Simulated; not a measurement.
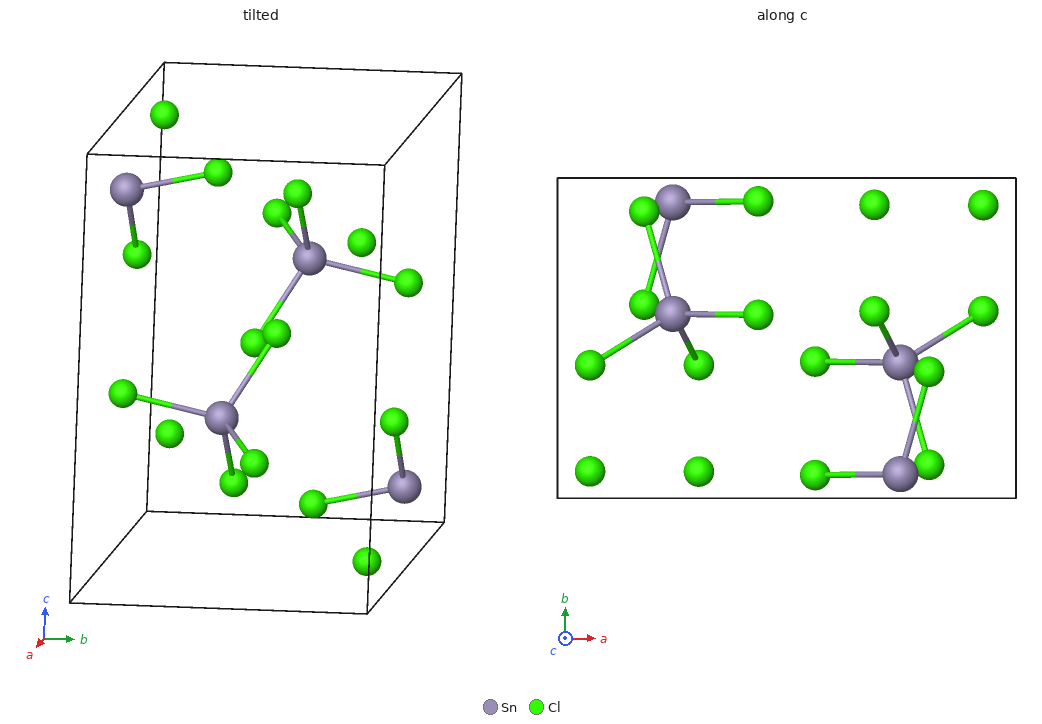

Ball-and-stick representation of a periodic structure, projected slightly off an axis and along the c axis. The conventional unit cell is drawn as a box.

The lattice constants are a = 9.97 Å, b = 6.79 Å, c = 10.09 Å, α = 90.00°, β = 102.99°, γ = 90.00°.

What ratio of elements does the structure have?

SnCl₄. The cell holds 4 Sn, 16 Cl, counting shared atoms by their share.

Which of the 230 space groups is it?

P2_1/c (No. 14), with Sn on 4e, Cl on 4e, Cl on 4e, Cl on 4e and Cl on 4e.

Describe the coordination of Sn.

Four Cl in a tetrahedral arrangement at about 2.3 Å.

What lies around Cl?

One Sn at about 2.3 Å.

The structure comes from a structure listed in the Materials Project. Earlier steps of the study may have refined or changed the cell and positions. It went into a calculation with the program.

Time and hardware: the run behind this (20 atoms in its input) took 1.9 min of wall time on one thread of Arm Neoverse V1. The host was shared, and the program was a development build.
